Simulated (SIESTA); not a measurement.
# Energy of Ba$_{3}$PbO along an even scaling of the cell

System: Ba$_{3}$PbO (Pm-3m, 5 atoms in the cell).
Method: Kohn-Sham DFT of a periodic cell, PBEsol, PseudoDojo 0.4 standard, converted to PSML, no spin polarisation (SIESTA 5.4.2).

The 7 runs differ only in the geometry, by an even scaling of the cell at fixed fractional positions. The structure derives from an entry of the Crystallography Open Database.

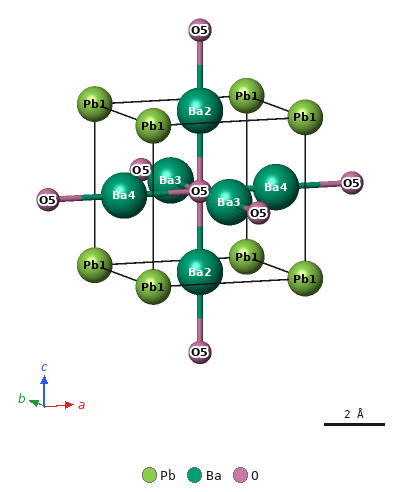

Figure 1. The structure of run 4 (ball-and-stick view of the cell of the calculation, seen slightly off an axis; bonded neighbours outside the cell are drawn too; atoms are numbered from 1 in the order of the input). An atom can appear more than once, as a periodic image.

**Input of run 4**
```
SystemName                      Ba3PbO
SystemLabel                     Ba3PbO
NumberOfSpecies                 3
NumberOfAtoms                   5
%block ChemicalSpeciesLabel
  1  82 Pb
  2  56 Ba
  3   8 O
%endblock ChemicalSpeciesLabel

LatticeConstant                 1.0 Ang
%block LatticeVectors
     5.4590000000     0.0000000000     0.0000000000
     0.0000000000     5.4590000000     0.0000000000
     0.0000000000     0.0000000000     5.4590000000
%endblock LatticeVectors
AtomicCoordinatesFormat         Fractional
%block AtomicCoordinatesAndAtomicSpecies
     0.0000000000     0.0000000000     0.0000000000  1  Pb
     0.5000000000     0.5000000000     0.0000000000  2  Ba
     0.5000000000     0.0000000000     0.5000000000  2  Ba
     0.0000000000     0.5000000000     0.5000000000  2  Ba
     0.5000000000     0.5000000000     0.5000000000  3  O
%endblock AtomicCoordinatesAndAtomicSpecies

%block kgrid.MonkhorstPack
    5   0   0  0.0
    0   5   0  0.0
    0   0   5  0.0
%endblock kgrid.MonkhorstPack
XC.Functional                   GGA
XC.Authors                      PBEsol
PAO.BasisSize                   DZP
PAO.EnergyShift                 0.003 Ry
Mesh.Cutoff                     800 Ry
OccupationFunction              FD
ElectronicTemperature           0.05 eV
MaxSCFIterations                120
SCF.MustConverge                false
SCF.Mixer.Method                Pulay
SCF.Mixer.Weight                0.25
SCF.Mixer.History               8
SCF.DM.Tolerance                5.0e-05
SCF.H.Tolerance                 1.0e-03 eV
WriteForces                     true
Charge.Mulliken                 end
Charge.Hirshfeld                end
Charge.Voronoi                  end
SaveRho                         true
SaveElectrostaticPotential      true
%block PAO.Basis
  Pb 4
  n=6 0 2
    6.155 0.000
  n=6 1 2
    8.826 0.000
  n=5 2 2
    4.164 0.000
  n=6 2 1
    8.826
  Ba 5
  n=5 0 2
    4.395 0.000
  n=6 0 2
    9.500 0.000
  n=5 1 2
    5.243 0.000
  n=6 1 1
    9.500
  n=5 2 1
    7.000
%endblock PAO.Basis
```

Command:
```bash
siesta Ba3PbO.fdf > Ba3PbO.out 2>&1
```

Run 5 has the same physical settings and fractional positions; its lattice vectors (Å) are:
```
   5.495153    0.000000    0.000000
   0.000000    5.495153    0.000000
   0.000000    0.000000    5.495153
```

**Results, with one run withheld**

| run | volume per atom (Å³) | free energy per atom, from the lowest run given (meV) | pressure (GPa) |
| --- | --- | --- | --- |
| 1 | 30.584 | 11.12 | 2.43 |
| 2 | 31.235 | 3.50 | 1.36 |
| 3 | 31.886 | 0.00 | 0.38 |
| 4 | 32.536 | 0.26 | −0.49 |
| 5 | 33.187 | ? | ? |
| 6 | 33.838 | 10.33 | −1.94 |
| 7 | 34.489 | 19.48 | −2.53 |

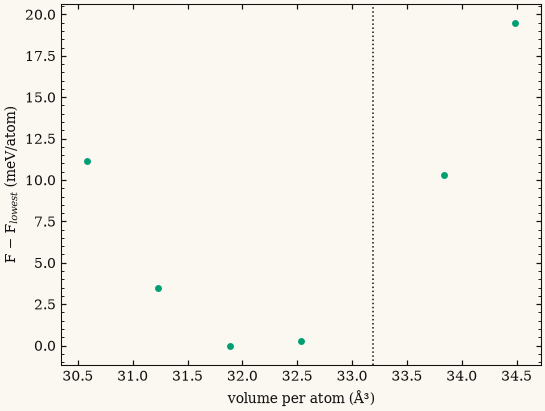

Figure 2. Free energy per atom of the runs given; the dotted line marks run 5.

What should run 5 give?

A cubic polynomial in V^(−2/3) (the Birch–Murnaghan form), fitted to the 6 runs given, misses them by at most 0.01 meV per atom. With x = V^(−2/3) − 0.09844 Å⁻², it reads F = −0.12179 − 865.72 x + 9.8898e+05 x² + 3.1941e+06 x³ (meV per atom). At run 5 it gives 3.81 meV per atom, and the run itself gives 3.84. The slope of the fit gives a pressure −dF/dV of −1.25 GPa there, and the run prints −1.24 GPa. The fit has its minimum at 32.163 Å³ per atom, where V d²F/dV² gives 43 GPa: the bulk modulus at this level, since symmetry fixes the shape and the positions.

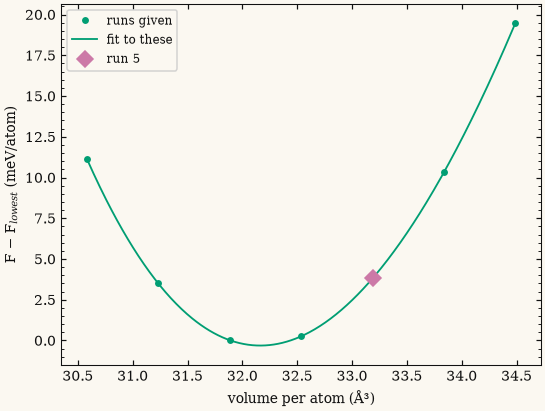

Figure 3. The fit and the withheld run.

**Some lines of the output (run 5)**
```
[...]
outcell: Cell volume (Ang**3)        :    165.9356
stepf: Fermi-Dirac step function
siesta: Etot    =     -4652.753437
siesta: FreeEng =     -4652.757503
        iscf     Eharris(eV)        E_KS(eV)     FreeEng(eV)     dDmax    Ef(eV) dHmax(eV)
siesta: E_KS(eV) =            -4657.8964
siesta: E_KS - E_eggbox =     -4657.8964
siesta: Etot    =     -4657.896395
siesta: FreeEng =     -4657.900007
siesta:         Fermi =      -5.145384
siesta: Cell volume =        165.935556 Ang**3
    Orbital volume contribution        =           8.209062 eV
```

Notes: Points of doubt noted for this run: mulliken charges of long orbitals. Spin–orbit coupling is left out, which matters for Pb. With a small basis of atomic orbitals these values can differ much from converged plane-wave results.

Timing: 7 timed runs behind this (PBEsol single point; inputs of 5 atoms) took 3.1 to 4.4 min of wall time each (median 3.4 min), on one thread of Intel Xeon Platinum 8259CL (Skylake/Cascade Lake). The hosts were shared with other jobs.
